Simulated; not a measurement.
# Sn5O10F: geometry relaxation (part 2 of 4)

The same run, continued: Sn5O10F (slab, 16 atoms in the cell); DFT r2SCAN, scalar-relativistic, plane waves, PAW, spin-polarised; cutoff 500 eV, 8×6×1 k-mesh, Gaussian smearing of 0.05 eV, collinear spins. The structure derives from an entry of the Crystallography Open Database. The input holds or restrains some coordinates. It belongs to a series of runs on one base structure; here: F put at a top O site.

Geometry of the input (Å; fractional positions):
```
3.2006  0.0000  0.0000
0.0000  4.7602  0.0000
0.0000  0.0000  30.3684
O  0.0000  0.3059  0.2799
Sn 0.5000  0.5000  0.3103
O  0.0000  0.6941  0.3407
O  0.5000  0.1941  0.3583
Sn 0.0000  0.0000  0.3887
O  0.5000  0.8059  0.4191
O  0.0000  0.3059  0.4366
Sn 0.5000  0.4997  0.4671
O  0.0000  0.6954  0.4973
O  0.5000  0.1960  0.5154
Sn 0.0000  -0.0005  0.5455
O  0.5000  0.7963  0.5749
O  0.0000  0.2802  0.5962
Sn 0.5000  0.5127  0.6247
O  0.0000  0.6382  0.6588
F  0.0000  0.6382  0.6997
```

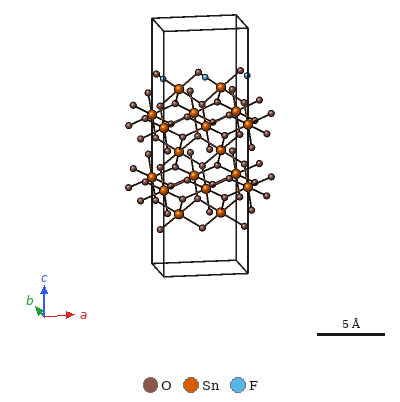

Fig. 1: The geometry at step 17 of the log (ball-and-stick view of the 2 × 1 repeat of the cell, with the vacuum cut short, seen slightly off an axis; bonded neighbours outside the cell are drawn too).

The program's output, continued
```
SCF iter   1: F=—  HF=-36682.617540 eV  |F-HF|=—  |Δ(HF+E_count)|=         —  Δρ=1.81e-2 (↑1.56e-2 ↓1.81e-2)  dr2=1.29e0  dr2_τ=7.55e-1  dr2_m=1.92e-1  M=-0.030 μB ∫|m|=0.105 μB  β_m=0.47  ethr=9.39e-4  p=0.238 e·Å  D=9.31e-2 V/Å  ΔV_dip=-2.83 eV  dr2_dipole=2.00e-1  V_vac-E_F(+/−)=3.47/6.30 eV  ⟨swp⟩=1.0  Hψ=13230  notcnv=0  defer=313
efield: sawtooth ramp at fractional position 0.9698 (handed on by an earlier solve), width 0.0400; the density the first Hamiltonian is built on has a dipole p = 0.238 e·Å; the dipole correction subtracts the counter field D = 9.31e-2 V/Å, which shifts the + side's vacuum level by -2.83 eV against the − side's; the planar-averaged density in the ramp window peaks in size at 4.0e-6 e/Å³
preconditioner: auto → Resta (q_TF=auto, 2.227 Å⁻¹)  ε∞=2.1  [insulator: Δε(μ)=0.063 eV  Ē_g=19.137 eV  σ=0.050 eV  W_gap=0.63  n_scr=76 (ndim 8)  ℏωp=20.1 eV  f_vac=0.554  D(μ)=1.47/eV (n_scr^D=6)  ε∞_Penn≈2.1  vacuum switching on, ρ_ref=2.7e-2 e/Å³]
spin=Collinear: Resta preconditioning applied to the charge; magnetization (m = ρ↑ − ρ↓) channel mixes plain (no charge-response kernel on spin).
SCF iter   2: F=—  HF=-36682.784793 eV  |F-HF|=—  |Δ(HF+E_count)|=   1.67e-1  Δρ=1.22e-2 (↑1.06e-2 ↓1.22e-2)  dr2=1.86e0  dr2_τ=4.45e-2  dr2_m=7.17e-2  M=-0.002 μB ∫|m|=0.057 μB  β_m=0.42  ethr=9.39e-4  p=0.072 e·Å  D=2.81e-2 V/Å  ΔV_dip=-0.85 eV  dr2_dipole=8.32e-1  V_vac-E_F(+/−)=4.31/5.16 eV  ⟨swp⟩=3.9  Hψ=6995  notcnv=0  defer=356  κ⁻¹=1.0e0(r=1)
SCF iter   3: F=—  HF=-36682.795024 eV  |F-HF|=—  |Δ(HF+E_count)|=   1.02e-2  Δρ=1.02e-2 (↑8.83e-3 ↓1.02e-2)  dr2=4.59e-1  dr2_τ=2.63e-2  dr2_m=5.42e-2  M=-0.017 μB ∫|m|=0.057 μB  β_m=0.42  ethr=9.39e-4  p=0.217 e·Å  D=8.50e-2 V/Å  ΔV_dip=-2.58 eV  dr2_dipole=1.56e-1  V_vac-E_F(+/−)=4.04/6.63 eV  ⟨swp⟩=2.4  Hψ=4193  notcnv=0  defer=404  κ⁻¹=5.8e-2(r=2)
SCF iter   4: F=—  HF=-36682.859116 eV  |F-HF|=—  |Δ(HF+E_count)|=   6.41e-2  Δρ=5.90e-3 (↑5.31e-3 ↓5.90e-3)  dr2=1.41e-1  dr2_τ=7.61e-3  dr2_m=1.52e-2  M=-0.016 μB ∫|m|=0.038 μB  β_m=1.20  ethr=3.35e-4  p=0.165 e·Å  D=6.46e-2 V/Å  ΔV_dip=-1.96 eV  dr2_dipole=4.26e-2  V_vac-E_F(+/−)=4.26/6.22 eV  ⟨swp⟩=2.4  Hψ=6925  notcnv=0  defer=422  κ⁻¹=5.9e-3(r=3)
SCF iter   5: F=—  HF=-36682.921281 eV  |F-HF|=—  |Δ(HF+E_count)|=   6.22e-2  Δρ=1.52e-3 (↑1.52e-3 ↓1.50e-3)  dr2=4.59e-2  dr2_τ=4.84e-4  dr2_m=1.28e-5  M=-0.019 μB ∫|m|=0.022 μB  β_m=0.56  ethr=1.03e-4  p=0.112 e·Å  D=4.37e-2 V/Å  ΔV_dip=-1.33 eV  dr2_dipole=2.46e-2  V_vac-E_F(+/−)=4.43/5.75 eV  ⟨swp⟩=2.5  Hψ=5999  notcnv=0  defer=422  κ⁻¹=6.4e-4(r=4)
SCF iter   6: F=—  HF=-36682.927954 eV  |F-HF|=—  |Δ(HF+E_count)|=   6.67e-3  Δρ=7.45e-4 (↑6.89e-4 ↓7.45e-4)  dr2=1.43e-2  dr2_τ=1.04e-4  dr2_m=7.35e-5  M=-0.016 μB ∫|m|=0.019 μB  β_m=0.70  ethr=3.35e-5  p=0.134 e·Å  D=5.23e-2 V/Å  ΔV_dip=-1.59 eV  dr2_dipole=6.44e-3  V_vac-E_F(+/−)=4.35/5.94 eV  ⟨swp⟩=1.5  Hψ=3963  notcnv=0  defer=416  κ⁻¹=1.4e-4(r=5)
SCF iter   7: F=—  HF=-36682.927640 eV  |F-HF|=—  |Δ(HF+E_count)|=   3.15e-4  Δρ=3.41e-4 (↑3.00e-4 ↓3.41e-4)  dr2=8.59e-4  dr2_τ=1.90e-5  dr2_m=1.76e-5  M=-0.016 μB ∫|m|=0.018 μB  β_m=1.20  ethr=1.05e-5  p=0.124 e·Å  D=4.85e-2 V/Å  ΔV_dip=-1.47 eV  dr2_dipole=1.92e-4  V_vac-E_F(+/−)=4.34/5.81 eV  ⟨swp⟩=1.7  Hψ=3299  notcnv=0  defer=416  κ⁻¹=5.0e-5(r=6)
SCF iter   8: F=—  HF=-36682.928432 eV  |F-HF|=—  |Δ(HF+E_count)|=   7.92e-4  Δρ=2.23e-4 (↑2.23e-4 ↓1.97e-4)  dr2=1.31e-2  dr2_τ=1.15e-5  dr2_m=2.15e-6  M=-0.019 μB ∫|m|=0.021 μB  β_m=1.20  ethr=6.27e-7  p=0.121 e·Å  D=4.72e-2 V/Å  ΔV_dip=-1.43 eV  dr2_dipole=7.53e-3  V_vac-E_F(+/−)=4.33/5.76 eV  ⟨swp⟩=2.3  Hψ=5768  notcnv=0  defer=418  κ⁻¹=6.7e-6(r=7)
SCF iter   9: F=—  HF=-36682.928246 eV  |F-HF|=—  |Δ(HF+E_count)|=   1.86e-4  Δρ=1.27e-4 (↑1.27e-4 ↓1.22e-4)  dr2=3.61e-3  dr2_τ=3.62e-6  dr2_m=1.63e-7  M=-0.017 μB ∫|m|=0.020 μB  β_m=1.20  ethr=6.27e-7  p=0.128 e·Å  D=5.02e-2 V/Å  ΔV_dip=-1.53 eV  dr2_dipole=2.08e-3  V_vac-E_F(+/−)=4.31/5.83 eV  ⟨swp⟩=2.0  Hψ=3816  notcnv=0  defer=418  κ⁻¹=2.0e-6(r=8)
SCF iter  10: F=—  HF=-36682.928061 eV  |F-HF|=—  |Δ(HF+E_count)|=   1.86e-4  Δρ=4.32e-5 (↑3.93e-5 ↓4.32e-5)  dr2=3.32e-4  dr2_τ=4.03e-7  dr2_m=1.39e-7  M=-0.019 μB ∫|m|=0.021 μB  β_m=1.20  ethr=6.27e-7  p=0.126 e·Å  D=4.92e-2 V/Å  ΔV_dip=-1.49 eV  dr2_dipole=1.94e-4  V_vac-E_F(+/−)=4.31/5.81 eV  ⟨swp⟩=1.0  Hψ=3754  notcnv=0  defer=417  κ⁻¹=6.0e-7(r=8)
SCF iter  11: F=—  HF=-36682.928057 eV  |F-HF|=—  |Δ(HF+E_count)|=   4.10e-6  Δρ=2.80e-5 (↑2.18e-5 ↓2.80e-5)  dr2=1.52e-4  dr2_τ=1.62e-7  dr2_m=1.07e-7  M=-0.021 μB ∫|m|=0.023 μB  β_m=1.20  ethr=2.43e-7  p=0.125 e·Å  D=4.91e-2 V/Å  ΔV_dip=-1.49 eV  dr2_dipole=8.75e-5  V_vac-E_F(+/−)=4.31/5.80 eV  ⟨swp⟩=1.1  Hψ=3099  notcnv=0  defer=417  κ⁻¹=8.2e-7(r=8)
SCF iter  12: F=—  HF=-36682.928053 eV  |F-HF|=—  |Δ(HF+E_count)|=   4.04e-6  Δρ=1.33e-5 (↑1.33e-5 ↓6.82e-6)  dr2=1.09e-5  dr2_τ=3.21e-8  dr2_m=2.97e-7  M=-0.024 μB ∫|m|=0.026 μB  β_m=1.20  ethr=7.30e-8  p=0.125 e·Å  D=4.88e-2 V/Å  ΔV_dip=-1.48 eV  dr2_dipole=6.44e-6  V_vac-E_F(+/−)=4.32/5.80 eV  ⟨swp⟩=26.6  Hψ=36467  notcnv=0  κ⁻¹=1.8e-7(r=8)
SCF iter  13: F=—  HF=-36682.928053 eV  |F-HF|=—  |Δ(HF+E_count)|=   7.25e-7  Δρ=9.73e-6 (↑9.73e-6 ↓6.60e-6)  dr2=2.09e-6  dr2_τ=2.13e-8  dr2_m=2.50e-7  M=-0.025 μB ∫|m|=0.028 μB  β_m=1.20  ethr=7.93e-9  p=0.125 e·Å  D=4.88e-2 V/Å  ΔV_dip=-1.48 eV  dr2_dipole=1.26e-6  V_vac-E_F(+/−)=4.31/5.80 eV  ⟨swp⟩=12.9  Hψ=28045  notcnv=0  κ⁻¹=5.3e-8(r=8)
SCF iter  14: F=—  HF=-36682.928056 eV  |F-HF|=—  |Δ(HF+E_count)|=   2.51e-6  Δρ=9.88e-6 (↑9.88e-6 ↓5.84e-6)  dr2=2.74e-6  dr2_τ=1.93e-8  dr2_m=2.42e-7  M=-0.028 μB ∫|m|=0.031 μB  β_m=1.20  ethr=1.52e-9  p=0.125 e·Å  D=4.89e-2 V/Å  ΔV_dip=-1.48 eV  dr2_dipole=1.58e-6  V_vac-E_F(+/−)=4.31/5.80 eV  ⟨swp⟩=14.5  Hψ=30580  notcnv=0  κ⁻¹=6.4e-8(r=8)
SCF iter  15: F=—  HF=-36682.928058 eV  |F-HF|=—  |Δ(HF+E_count)|=   1.68e-6  Δρ=1.04e-5 (↑1.04e-5 ↓5.21e-6)  dr2=4.78e-6  dr2_τ=1.93e-8  dr2_m=2.20e-7  M=-0.030 μB ∫|m|=0.034 μB  β_m=1.20  ethr=1.52e-9  p=0.125 e·Å  D=4.89e-2 V/Å  ΔV_dip=-1.48 eV  dr2_dipole=2.73e-6  V_vac-E_F(+/−)=4.31/5.80 eV  ⟨swp⟩=13.4  Hψ=29522  notcnv=0  κ⁻¹=1.3e-8(r=8)
SCF iter  16: F=-36682.928061 eV  HF=-36682.928062 eV  |F-HF|=8.63e-7  |Δ(HF+E_count)|=   4.22e-6  Δρ=4.67e-6 (↑4.67e-6 ↓2.76e-6)  dr2=9.17e-7  dr2_τ=4.18e-9  dr2_m=4.38e-8  M=-0.037 μB ∫|m|=0.041 μB  ethr=1.52e-9  p=0.125 e·Å  D=4.89e-2 V/Å  ΔV_dip=-1.49 eV  dr2_dipole=5.20e-7  V_vac-E_F(+/−)=4.31/5.80 eV  ⟨swp⟩=15.7  Hψ=33883  notcnv=0
the starting moments were not kept: the SCF closed with an absolute magnetisation of 4.1e-2 μB, where they sum to 1 μB in size (1 site). That is at most 0.1 of that sum.
SCF 2 converged in 16 iterations: F = -36682.928061 eV  dr2 = 9.17e-7
[... from here on the iterations of each SCF are left out, up to the last one ...]
  Residual-converged pass: ⟨swp⟩=1.1  Hψ=3563  notcnv=0  max |occ|·‖R‖ = 7.0e-9 eV (tolerance 1.0e-8 eV)  dr2=9.17e-7  dr2_τ=4.18e-9  dr2_m=4.38e-8  dr2_onsite=5.03e-7  max |Δocc| = 3.7e-11
relax step   2: F+E_penalty+E_count = -36682.92806092 eV  Δ(F+E_penalty+E_count) = -1.420e0 eV  max|allowed force component| = 4.083e0 eV/Å  Δτ_max = 0.1946 Å  (16 SCF iters, dr2 threshold 1.00e-4 eV, accepted)
[... from here on the SCF iterations and repeated set-up lines of each step are left out, up to the last step ...]
SCF 3 converged in 14 iterations: F = -36683.265705 eV  dr2 = 8.84e-7
relax step   3: F+E_penalty+E_count = -36683.26570546 eV  Δ(F+E_penalty+E_count) = -3.376e-1 eV  max|allowed force component| = 1.529e0 eV/Å  Δτ_max = 0.1944 Å  (14 SCF iters, dr2 threshold 1.00e-4 eV, accepted)
SCF 4 converged in 12 iterations: F = -36683.411069 eV  dr2 = 6.18e-6
relax step   4: F+E_penalty+E_count = -36683.41106934 eV  Δ(F+E_penalty+E_count) = -1.454e-1 eV  max|allowed force component| = 9.746e-1 eV/Å  Δτ_max = 0.1945 Å  (12 SCF iters, dr2 threshold 1.00e-4 eV, accepted)
SCF 5 converged in 12 iterations: F = -36683.573579 eV  dr2 = 1.83e-6
relax step   5: F+E_penalty+E_count = -36683.57357876 eV  Δ(F+E_penalty+E_count) = -1.625e-1 eV  max|allowed force component| = 9.370e-1 eV/Å  Δτ_max = 0.1949 Å  (12 SCF iters, dr2 threshold 1.00e-4 eV, accepted)
SCF 6 converged in 14 iterations: F = -36683.883655 eV  dr2 = 2.33e-6
relax step   6: F+E_penalty+E_count = -36683.88365478 eV  Δ(F+E_penalty+E_count) = -3.101e-1 eV  max|allowed force component| = 2.354e0 eV/Å  Δτ_max = 0.1999 Å  (14 SCF iters, dr2 threshold 1.00e-4 eV, accepted)
SCF 7 converged in 8 iterations: F = -36684.267086 eV  dr2 = 2.12e-5
relax step   7: F+E_penalty+E_count = -36684.26708648 eV  Δ(F+E_penalty+E_count) = -3.834e-1 eV  max|allowed force component| = 5.643e-1 eV/Å  Δτ_max = 0.1983 Å  (8 SCF iters, dr2 threshold 1.00e-4 eV, accepted)
SCF 8 converged in 10 iterations: F = -36684.318085 eV  dr2 = 1.22e-5
relax step   8: F+E_penalty+E_count = -36684.31808539 eV  Δ(F+E_penalty+E_count) = -5.100e-2 eV  max|allowed force component| = 8.355e-1 eV/Å  Δτ_max = 0.1949 Å  (10 SCF iters, dr2 threshold 1.99e-5 eV, accepted)
SCF 9 converged in 7 iterations: F = -36684.380880 eV  dr2 = 2.93e-5
relax step   9: F+E_penalty+E_count = -36684.38087999 eV  Δ(F+E_penalty+E_count) = -6.279e-2 eV  max|allowed force component| = 2.317e-1 eV/Å  Δτ_max = 0.1909 Å  (7 SCF iters, dr2 threshold 4.36e-5 eV, accepted)
SCF 10 converged in 9 iterations: F = -36684.423728 eV  dr2 = 1.30e-6
relax step  10: F+E_penalty+E_count = -36684.42372807 eV  Δ(F+E_penalty+E_count) = -4.285e-2 eV  max|allowed force component| = 2.613e-1 eV/Å  Δτ_max = 0.1948 Å  (9 SCF iters, dr2 threshold 4.13e-6 eV, accepted)
SCF 11 converged in 10 iterations: F = -36684.483252 eV  dr2 = 1.77e-6
relax step  11: F+E_penalty+E_count = -36684.48325184 eV  Δ(F+E_penalty+E_count) = -5.952e-2 eV  max|allowed force component| = 3.142e-1 eV/Å  Δτ_max = 0.1952 Å  (10 SCF iters, dr2 threshold 5.25e-6 eV, accepted)
SCF 12 converged in 9 iterations: F = -36684.551034 eV  dr2 = 1.15e-5
relax step  12: F+E_penalty+E_count = -36684.55103410 eV  Δ(F+E_penalty+E_count) = -6.778e-2 eV  max|allowed force component| = 3.731e-1 eV/Å  Δτ_max = 0.1952 Å  (9 SCF iters, dr2 threshold 9.87e-5 eV, accepted)
SCF 13 converged in 8 iterations: F = -36684.626267 eV  dr2 = 2.89e-5
relax step  13: F+E_penalty+E_count = -36684.62626653 eV  Δ(F+E_penalty+E_count) = -7.523e-2 eV  max|allowed force component| = 4.040e-1 eV/Å  Δτ_max = 0.1951 Å  (8 SCF iters, dr2 threshold 1.00e-4 eV, accepted)
SCF 14 converged in 8 iterations: F = -36684.702353 eV  dr2 = 2.46e-5
relax step  14: F+E_penalty+E_count = -36684.70235336 eV  Δ(F+E_penalty+E_count) = -7.609e-2 eV  max|allowed force component| = 3.777e-1 eV/Å  Δτ_max = 0.1950 Å  (8 SCF iters, dr2 threshold 1.00e-4 eV, accepted)
SCF 15 converged in 9 iterations: F = -36684.784295 eV  dr2 = 8.13e-6
relax step  15: F+E_penalty+E_count = -36684.78429452 eV  Δ(F+E_penalty+E_count) = -8.194e-2 eV  max|allowed force component| = 2.768e-1 eV/Å  Δτ_max = 0.1910 Å  (9 SCF iters, dr2 threshold 1.00e-4 eV, accepted)
SCF 16 converged in 9 iterations: F = -36684.858057 eV  dr2 = 5.54e-6
relax step  16: F+E_penalty+E_count = -36684.85805657 eV  Δ(F+E_penalty+E_count) = -7.376e-2 eV  max|allowed force component| = 2.000e-1 eV/Å  Δτ_max = 0.1904 Å  (9 SCF iters, dr2 threshold 4.12e-5 eV, accepted)
SCF 17 converged in 8 iterations: F = -36684.920001 eV  dr2 = 1.62e-5
relax step  17: F+E_penalty+E_count = -36684.92000122 eV  Δ(F+E_penalty+E_count) = -6.194e-2 eV  max|allowed force component| = 2.081e-1 eV/Å  Δτ_max = 0.1939 Å  (8 SCF iters, dr2 threshold 2.09e-5 eV, accepted)
SCF 18 converged in 8 iterations: F = -36684.959750 eV  dr2 = 1.60e-5
relax step  18: F+E_penalty+E_count = -36684.95975013 eV  Δ(F+E_penalty+E_count) = -3.975e-2 eV  max|allowed force component| = 2.692e-1 eV/Å  Δτ_max = 0.1925 Å  (8 SCF iters, dr2 threshold 2.26e-5 eV, accepted)
SCF 19 converged in 8 iterations: F = -36685.002471 eV  dr2 = 1.89e-5
relax step  19: F+E_penalty+E_count = -36685.00247133 eV  Δ(F+E_penalty+E_count) = -4.272e-2 eV  max|allowed force component| = 2.645e-1 eV/Å  Δτ_max = 0.1954 Å  (8 SCF iters, dr2 threshold 7.24e-5 eV, accepted)
SCF 20 converged in 9 iterations: F = -36685.028500 eV  dr2 = 5.96e-6
relax step  20: F+E_penalty+E_count = -36685.02850007 eV  Δ(F+E_penalty+E_count) = -2.603e-2 eV  max|allowed force component| = 3.072e-1 eV/Å  Δτ_max = 0.1946 Å  (9 SCF iters, dr2 threshold 6.76e-5 eV, accepted)
SCF 21 converged in 9 iterations: F = -36685.158090 eV  dr2 = 2.50e-6
relax step  21: F+E_penalty+E_count = -36685.15808956 eV  Δ(F+E_penalty+E_count) = -1.296e-1 eV  max|allowed force component| = 6.137e-1 eV/Å  Δτ_max = 0.1947 Å  (9 SCF iters, dr2 threshold 9.11e-5 eV, accepted)
SCF 22 converged in 8 iterations: F = -36685.242996 eV  dr2 = 5.35e-6
relax step  22: F+E_penalty+E_count = -36685.24299624 eV  Δ(F+E_penalty+E_count) = -8.491e-2 eV  max|allowed force component| = 4.837e-1 eV/Å  Δτ_max = 0.1942 Å  (8 SCF iters, dr2 threshold 1.00e-4 eV, accepted)
SCF 23 converged in 8 iterations: F = -36685.348917 eV  dr2 = 4.22e-6
relax step  23: F+E_penalty+E_count = -36685.34891742 eV  Δ(F+E_penalty+E_count) = -1.059e-1 eV  max|allowed force component| = 3.251e-1 eV/Å  Δτ_max = 0.1953 Å  (8 SCF iters, dr2 threshold 1.00e-4 eV, accepted)
SCF 24 converged in 8 iterations: F = -36685.422200 eV  dr2 = 8.28e-6
relax step  24: F+E_penalty+E_count = -36685.42220028 eV  Δ(F+E_penalty+E_count) = -7.328e-2 eV  max|allowed force component| = 3.173e-1 eV/Å  Δτ_max = 0.2000 Å  (8 SCF iters, dr2 threshold 4.78e-5 eV, accepted)
SCF 25 converged in 8 iterations: F = -36685.468088 eV  dr2 = 1.35e-5
relax step  25: F+E_penalty+E_count = -36685.46808788 eV  Δ(F+E_penalty+E_count) = -4.589e-2 eV  max|allowed force component| = 2.339e-1 eV/Å  Δτ_max = 0.2000 Å  (8 SCF iters, dr2 threshold 4.55e-5 eV, accepted)
SCF 26 converged in 8 iterations: F = -36685.497893 eV  dr2 = 1.49e-5
relax step  26: F+E_penalty+E_count = -36685.49789335 eV  Δ(F+E_penalty+E_count) = -2.981e-2 eV  max|allowed force component| = 1.689e-1 eV/Å  Δτ_max = 0.2000 Å  (8 SCF iters, dr2 threshold 2.97e-5 eV, accepted)
SCF 27 converged in 8 iterations: F = -36685.509571 eV  dr2 = 8.70e-6
relax step  27: F+E_penalty+E_count = -36685.50957132 eV  Δ(F+E_penalty+E_count) = -1.168e-2 eV  max|allowed force component| = 2.024e-1 eV/Å  Δτ_max = 0.1923 Å  (8 SCF iters, dr2 threshold 1.49e-5 eV, accepted)
SCF 28 converged in 8 iterations: F = -36685.516322 eV  dr2 = 1.53e-5
relax step  28: F+E_penalty+E_count = -36685.51632248 eV  Δ(F+E_penalty+E_count) = -6.751e-3 eV  max|allowed force component| = 1.976e-1 eV/Å  Δτ_max = 0.1914 Å  (8 SCF iters, dr2 threshold 2.14e-5 eV, accepted)
SCF 29 converged in 6 iterations: F = -36685.519343 eV  dr2 = 2.24e-5
relax step  29: F+E_penalty+E_count = -36685.51934258 eV  Δ(F+E_penalty+E_count) = -3.020e-3 eV  max|allowed force component| = 9.007e-2 eV/Å  Δτ_max = 0.0856 Å  (6 SCF iters, dr2 threshold 3.72e-5 eV, accepted)
SCF 30 converged in 7 iterations: F = -36685.520963 eV  dr2 = 1.10e-6
relax step  30: F+E_penalty+E_count = -36685.52096281 eV  Δ(F+E_penalty+E_count) = -1.620e-3 eV  max|allowed force component| = 4.830e-2 eV/Å  Δτ_max = 0.0320 Å  (7 SCF iters, dr2 threshold 1.69e-6 eV, accepted)
efield: sawtooth ramp at fractional position 0.9698 (handed on by an earlier solve), width 0.0400; the density the first Hamiltonian is built on has a dipole p = -0.057 e·Å; the dipole correction subtracts the counter field D = -2.24e-2 V/Å, which shifts the + side's vacuum level by +0.68 eV against the − side's; the planar-averaged density in the ramp window peaks in size at 1.8e-6 e/Å³
preconditioner: auto → Resta (q_TF=auto, 2.227 Å⁻¹)  ε∞=2.1  [insulator: Δε(μ)=1.219 eV  Ē_g=19.691 eV  σ=0.050 eV  W_gap=1.00  n_scr=76 (ndim 8)  ℏωp=20.2 eV  f_vac=0.560  D(μ)=0.00/eV (n_scr^D=0)  ε∞_Penn≈2.1  vacuum switching on, ρ_ref=2.8e-2 e/Å³]
spin=Collinear: Resta preconditioning applied to the charge; magnetization (m = ρ↑ − ρ↓) channel mixes plain (no charge-response kernel on spin).
SCF 31 converged in 7 iterations: F = -36685.521070 eV  dr2 = 3.26e-8
relax step  31: F+E_penalty+E_count = -36685.52107029 eV  Δ(F+E_penalty+E_count) = -1.075e-4 eV  max|allowed force component| = 8.384e-3 eV/Å  Δτ_max = 0.0044 Å  (7 SCF iters, accepted)
iter 1 solved again at ethr=2.38e-11 eV; its pass at ethr=3.10e-3 eV (dr2=3.26e-8 eV) is discarded
```

Timing: the r2SCAN relaxation behind this (16 atoms in its input) took 55 min (wall time) on 4 threads of Intel Xeon Platinum 8259CL (Skylake/Cascade Lake), with a peak memory of 3.3 GiB. Launch command: `dft run input.yaml --threads 4 --pin off --max-ram 10240MiB --backend cpu --events-out ev --progress --plain --runs-dir out`. The host was shared, so the time is rough. The program was a development build.
